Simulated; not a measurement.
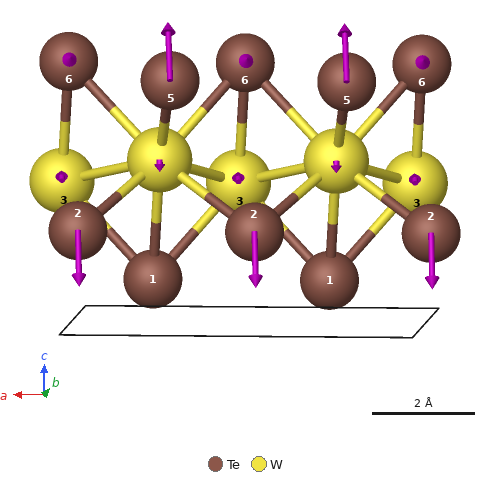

A relaxation of a slab of composition Te₂W (cut from the Pmn2_1 phase). The starting structure is drawn; purple arrows show the displacements (the part carried along by the change of the cell is left out), 30 times their true length.

A ball-and-stick model of the 2 × 1 repeat of the cell, outlined in the plane, without the vacuum, seen from a free direction.

Case: one layer taken out of the bulk.

These are results of DFT PBE+D3(BJ), scalar-relativistic, plane waves, PAW, not measurements.

The input:
```yaml
crystal:
  lattice:
    - [3.4833113555, 0.0, 0.0]
    - [0.0, 6.2642610713, 0.0]
    - [0.0, 0.0, 34.3851623745]
  atoms:
    - { symbol: Te, position: [0.5, 0.2023530796, 0.4390350242] }
    - { symbol: Te, position: [0.0, 0.7087951013, 0.4578945971] }
    - { symbol: W, position: [0.0, 0.1040722176, 0.4967960521] }
    - { symbol: W, position: [0.5, 0.4596320244, 0.503191843] }
    - { symbol: Te, position: [0.5, 0.8551199481, 0.5420027657] }
    - { symbol: Te, position: [0.0, 0.3581658163, 0.5609649758] }
  periodic: [true, true, false]
basis:
  ecutwfc: 420
kpoints:
  mp_grid: { grid: [10, 6, 1] }
hamiltonian:
  xc: pbe
  dispersion: d3bj
scf:
  occupations: { method: gaussian, width: 0.1 }
output:
  forces: true
  stress: true
  eigenvalues: true
  write_density: true
  write_potential: true
  elf: true
  volumetric_format: npy
relax:
  adjacent_minimum: "off"
  f_tol: 0.005
  max_steps: 80
  cell: { stress_2d_tol: 0.02 }
```

Run as
```bash
dft run input.yaml --threads 4 --pin off --max-ram 10240MiB --backend cpu --events-out ev --progress --plain --runs-dir out
```

### Atoms of which element are displaced furthest, and by how much?

Tellurium: up to 0.044 Å, against 0.010 Å for tungsten.

### Describe the change and its energy.

The energy falls by 13.4 meV per cell of the calculation in 3 accepted moves (5 points after the start). The largest force component goes from 0.27 to 0.003 eV/Å. The line search rejected the trial step at point 1 of the run, counted from 0. At 1 point the geometry stayed and the basis and grid were re-selected for the new cell (energy shift of 0.3 meV per cell of the calculation at most each time). The atom that moves furthest relative to the cell and the layer's centre is Te5 (0.044 Å at 24° to the normal (+c side)). By element the largest moves are Te 0.044 Å, W 0.010 Å. In the plane the drawn cell goes a 6.967 → 6.905 Å (−0.9 %), b 6.264 → 6.264 Å (0.0 %). Near-neighbour distances that change, for instance: W3–Te6 2.721 → 2.728 Å, Te2–W3 2.814 → 2.821 Å, W4–Te6 2.717 → 2.711 Å, W3–W4 2.836 → 2.831 Å. The run took 2.1 min on 4 threads of Intel(R) Xeon(R) Platinum 8488C (Sapphire Rapids), on a shared host, peak memory 1.7 GiB.
